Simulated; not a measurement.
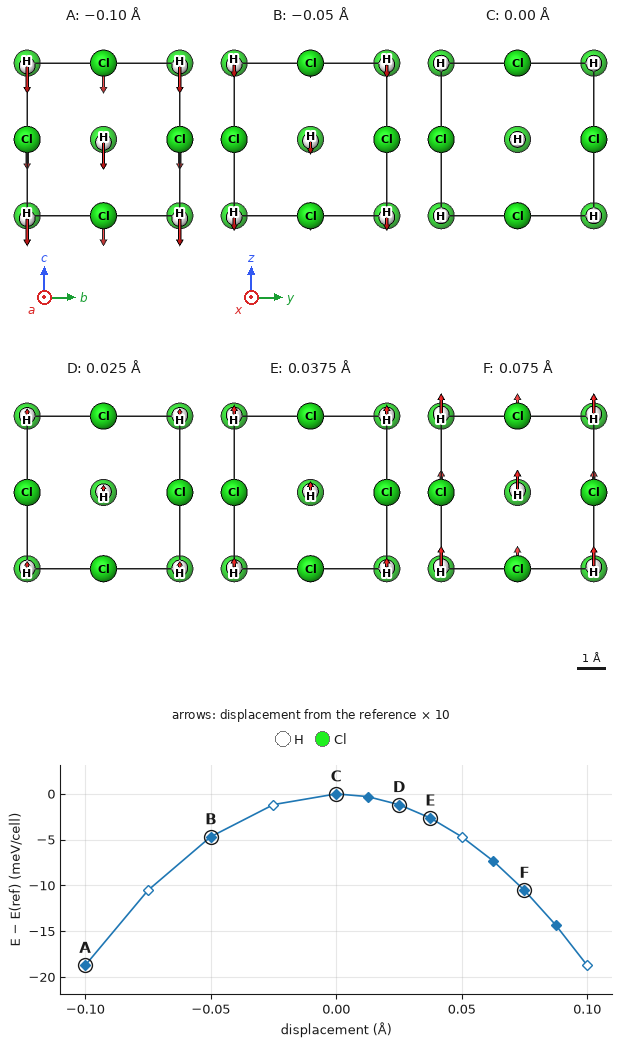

Crystalline HCl (Fm-3m): the whole H sublattice is shifted rigidly, along Cartesian [0 0 1], all else fixed. The lettered frames are marked on the plot. Hollow markers are points alike by symmetry, not computed again. The picture is a ball-and-stick view of the conventional cell (4 times the calculation's cell), seen along the a axis. Red arrows: displacements from the reference. Lengths and directions refer to the drawn axes.

These are results of DFT PBE+D3(BJ), scalar-relativistic, plane waves, PAW, not measurements. Settings: plane-wave cutoff 420 eV; k-point mesh 16 × 16 × 16; occupations gaussian; smearing width 0.15 eV; no spin polarisation. Energies (free energies at the smearing named) are counted from the cell as listed in its source, which wasn't relaxed.

**Read off the main features of the energy profile.**

The lowest computed point lies at the displacement −0.10 Å and 0.10 Å (by symmetry) (−18.7 meV/cell). A local maximum lies at 0.00 Å (0.0 meV/cell). The energy is still falling at the end of the range, so the minimum along this coordinate lies there or beyond. The end points stand at −18.7 meV/cell (−0.10 Å) and −18.7 meV/cell (0.10 Å). The reference isn't the lowest point: the distortion gains at least 18.7 meV/cell. The distortion takes the space group from Fm-3m to I4mm.

The computed points:

| displacement (Å) | E − E(ref) (meV/cell) |
| --- | --- |
| −0.1000 | −18.7 |
| −0.0750 | −10.5 |
| −0.0500 | −4.7 |
| −0.0250 | −1.2 |
| 0.0000 | 0.0 |
| 0.0125 | −0.3 |
| 0.0250 | −1.2 |
| 0.0375 | −2.6 |
| 0.0500 | −4.7 |
| 0.0625 | −7.3 |
| 0.0750 | −10.5 |
| 0.0875 | −14.3 |
| 0.1000 | −18.7 |

Points that are alike by symmetry were computed once.

Run times: 9 of the runs behind this (PBE+D3(BJ) single point; inputs of 2 atoms) took 2.3 to 7.1 s of wall time each (median 5.9 s), on one thread (processor not recorded). Launch command: `dft run input.yaml --threads 1 --pin off --max-ram 1228MiB --backend cpu --events-out ev --progress --plain --runs-dir out`. The program was a development build.
